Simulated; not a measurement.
Input of the run:

```
crystal:
  lattice:
    - [4.2192531146, 0.0, 0.0]
    - [0.0, 4.2192531146, 0.0]
    - [0.0, 0.0, 9.8893267687]
  atoms:
    - { symbol: Gd, position: [0.0, 0.5, 0.746189369], spin: 7.68 }
    - { symbol: Gd, position: [0.5, 0.0, 0.253810631], spin: 7.68 }
    - { symbol: Si, position: [0.0, 0.0, 0.5] }
    - { symbol: Si, position: [0.5, 0.5, 0.5] }
    - { symbol: Si, position: [0.0, 0.5, 0.1335781697] }
    - { symbol: Si, position: [0.5, 0.0, 0.8664218303] }
    - { symbol: Pt, position: [0.0, 0.0, 0.0] }
    - { symbol: Pt, position: [0.5, 0.5, 0.0] }
    - { symbol: Pt, position: [0.0, 0.5, 0.3771033971] }
    - { symbol: Pt, position: [0.5, 0.0, 0.6228966029] }
basis:
  ecutwfc: 420
  ecutrho_ratio: 4
kpoints:
  mp_grid: { grid: [6, 6, 4] }
hamiltonian:
  xc: lda
scf:
  occupations: { method: gaussian, width: 0.05 }
  lower_state_search: "off"
output:
  forces: true
  stress: true
  eigenvalues: true
  populations: true
  hubbard: { sites: [{ species: Gd, l: f }] }
magnetization:
  spin_polarized: true
checkpoint:
  read: start.run
  write: ck
  compress: false
  write_wavefunctions: false
  write_every: 100000
```

Command:
```bash
dft run input.yaml --threads 4 --pin off --max-ram 8192MiB --backend cpu --events-out ev --progress --plain --runs-dir out
```

How will the Gd f shell be filled?

Counting eigenvalues over 0.6 as filled, Gd has 7 filled f states (f⁷), 7 up and 0 down; the eigenvalues sum to 7.2. The small eigenvalues come from mixing with neighbours' orbitals.

The cell is at −8 GPa in this functional. Spin-orbit coupling is left out, which matters for Pt and Gd. Open shells can settle in several states, and this one need not be the lowest.

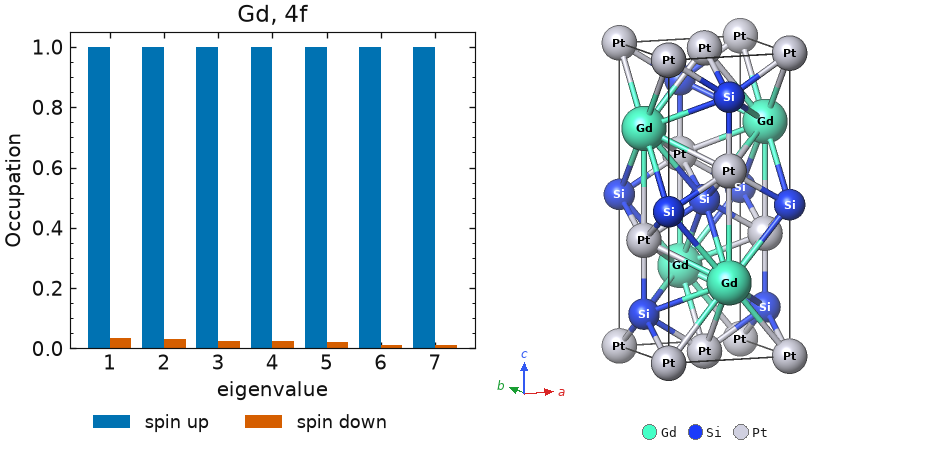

Eigenvalues of the local occupation matrix of the f shell (Löwdin-orthogonalised atomic projectors). The structure is drawn too.

The LDA single point behind this (10 atoms in its input) took 22 s on 4 threads of Arm Neoverse V2, with a peak memory of 1 GiB. The host was shared with other jobs. The program was a development build.
